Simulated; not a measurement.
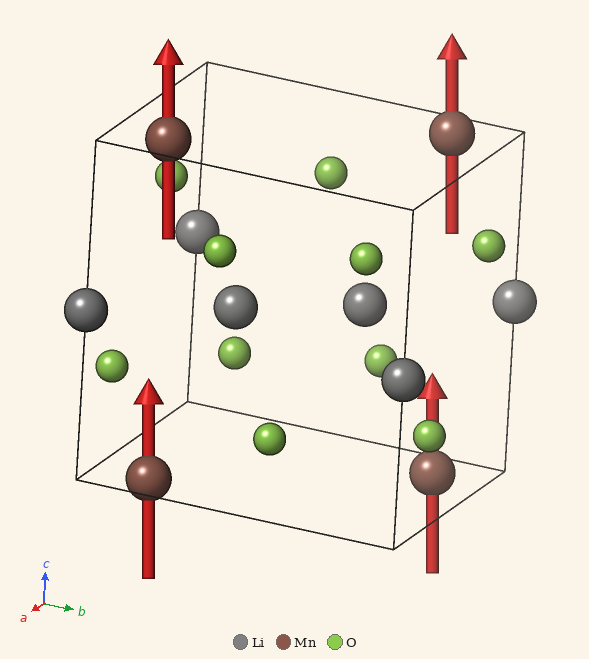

A spheres-only picture of a crystal structure, seen slightly off an axis. Lines trace the edges of the simulation cell. Arrows are the site magnetic moments above 0.25 μB (those induced on non-metal atoms are left out); longer means larger, and red and blue are up and down (without spin-orbit coupling the axis itself is arbitrary).

This is the state reached for Li$_{3}$Mn$_{2}$O$_{6}$. Level of theory and settings: unnamed code, DFT PBE+D3(BJ), scalar-relativistic, plane waves, PAW, E_cut = 420 eV, an 8×8×6 sampling of the Brillouin zone, Gaussian smearing of 0.1 eV, collinear spins.

**Classify the order and state the moments.**

Ferromagnetic (within this cell). Site moments: 2 Mn +2.1 μB. The net spin moment of the whole cell is 5.0 μB, including what lies between the atoms and on sites without an arrow.

Its origin is a structure based on an entry of the Crystallography Open Database. This is the structure after a relaxation with the program, DFT PBE+D3(BJ), scalar-relativistic, plane waves, PAW.

The PBE+D3(BJ) cell relaxation behind this (11 atoms in its input) took 2.5 min (wall time) on 2 threads of Arm Neoverse V1, with a peak memory of 0.98 GiB. The host was shared, so the time is rough. The program was a development build.
